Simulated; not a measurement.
## Run report: YAs, geometry relaxation

System: YAs (2 atoms in the cell).
Method: DFT PBE, scalar-relativistic, plane waves, PAW.

The structure derives from an entry of the Crystallography Open Database. The input holds or restrains some coordinates. Forces given for the steps count only the free coordinates. It belongs to a series of runs on one base structure; here: input drawn at random.

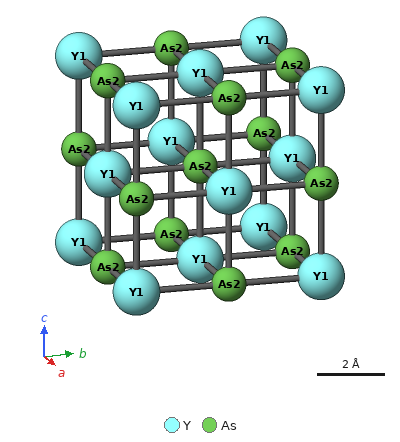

The starting structure (ball-and-stick view of the cell 4 times as large as that of the calculation, set on its symmetry axes, seen slightly off an axis; atoms are numbered from 1 in the order of the input). An atom can appear more than once, as a periodic image. Near neighbours in the periodic cell (some may lie outside the picture): Y has 6 As at 2.89 Å; As has 6 Y at 2.89 Å.

Input file
```yaml
crystal:
  lattice:
    - [0.0, 2.893, 2.893]
    - [2.893, 0.0, 2.893]
    - [2.893, 2.893, 0.0]
  atoms:
    - { symbol: "Y", position: [0.0, 0.0, 0.0] }
    - { symbol: As, position: [0.5, 0.5, 0.5] }
basis:
  ecutwfc: 420
kpoints:
  mp_grid: { grid: [4, 4, 4] }
hamiltonian:
  xc: pbe
scf:
  occupations: { method: cold }
  max_iter: 85
output:
  forces: false
  stress: false
  eigenvalues: true
relax:
  adjacent_minimum: "off"
  constraints: [{ sites: [0, 1] }]
```

Machine: 1 CPU thread, shared host.

Command:
```bash
dft run input.yaml --threads 1 --pin off --max-ram 1331MiB --backend cpu --events-out ev --progress --plain --runs-dir out
```

Output
```
Error: invalid value for `relax.constraints`: every degree of freedom is frozen — there is nothing to relax (a `cell:` block would make this a fixed-fractional-coordinate cell relaxation)
```

What the run reported

```csv
quantity,value
outcome,refused by the program
space group (tolerance 0.01 Å),Fm-3m (225)
```

Diagnosis

The program refused the input: “invalid value for `relax.constraints`: every degree of freedom is frozen — there is nothing to relax (a `cell:` block would make this a fixed-fractional-coordinate cell relaxation)”

The PBE relaxation behind this (2 atoms in its input) lasted 0.22 s of wall time on one thread (processor not recorded). The program was a development build.
